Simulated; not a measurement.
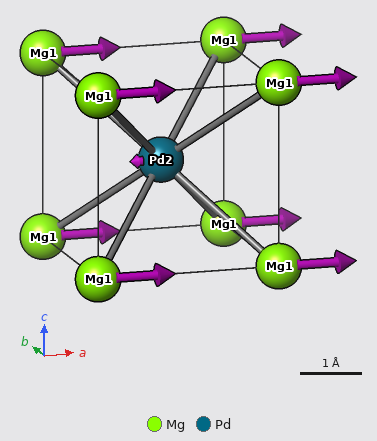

The lowest optical mode of crystalline MgPd, space group Pm-3m (No. 221), at the zone centre. The purple arrows are the displacements of the atoms (eigenvector over the root of the mass), of arbitrary overall length and sign. A ball-and-stick model of the cell of the calculation, seen slightly off an axis.

The calculation used DFT LDA, scalar-relativistic, plane waves, PAW. (plane-wave cutoff 420 eV; k-point mesh 14 × 14 × 14; occupations fermi dirac; smearing width 0.15 eV; no spin polarisation)

The frequencies depend somewhat on the k-mesh and the smearing.

Is the structure stable against all modes at this point?

Answer. Yes: this softest mode has a real frequency, and so have all others here. That speaks for this wave vector alone: the rest of the zone isn't judged here. This is the T₁u mode (triply degenerate; one member of the set is drawn) at 256 cm⁻¹, the only optical level, infrared-active by symmetry. The Mg sublattice moves against the Pd sublattice, along a; the kinetic energy is shared as Mg 81 %, Pd 19 %. In this calculation the crystal has no gap, so free carriers would screen its infrared response.

Cost: a run of the LDA phonon calculation behind this needed 32 s of wall time on one thread of Arm Neoverse V2, with a peak memory of 0.64 GiB. Command: `dft run input.yaml --threads 1 --pin off --max-ram 3072MiB --backend cpu --events-out ev --progress --plain --runs-dir out`. The host was shared, so the time is rough. The program was a development build.
